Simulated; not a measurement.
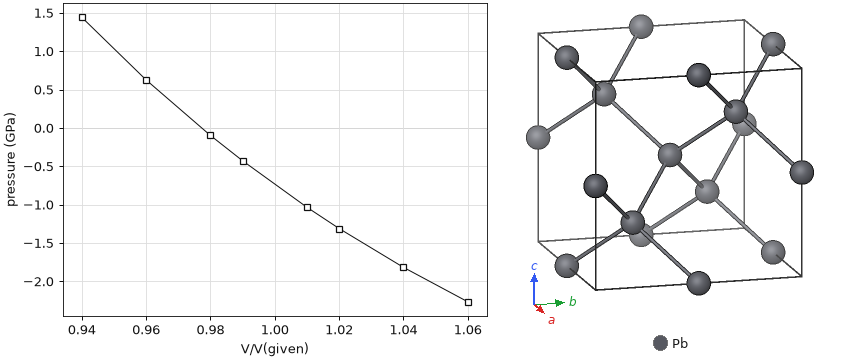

Calculation: periodic Kohn-Sham DFT of a crystal at fixed atoms, scaled to the stated factor times the given cell; pressure positive in compression. Level: LDA, no spin-orbit coupling.

- method: all-electron PAW
- relativity: scalar
- k mesh: 8×8×8
- occupations: Fermi–Dirac
- smearing width: 0.05 eV
- nucleus: Gaussian

Cell as given: a = 4.863 Å, b = 4.863 Å, c = 4.863 Å, α = 60.00°, β = 60.00°, γ = 60.00°; 2 atoms.

**Figure.** Pressure against V/V(given) for Pb, space group Fd-3m (No. 227). The conventional cell is drawn beside the plot.

V(given) is 40.67 Å³/atom.

The pressure falls from 1.443 GPa at V/V(given) 0.94 to −2.265 GPa at 1.06, and changes sign near 0.98. The volume at zero pressure from a fit of the pressures is 39.7 Å³/atom. The bulk modulus from that fit is 33.9 GPa.

Limits of the calculation: no spin-orbit coupling on heavy atoms.

Time and hardware: 8 timed runs behind this (inputs of 2 atoms) took 4.4 to 5.3 s of wall time each (median 4.6 s), on one thread of Arm Neoverse V1. The hosts were shared, so the times are rough. The program was a development build.
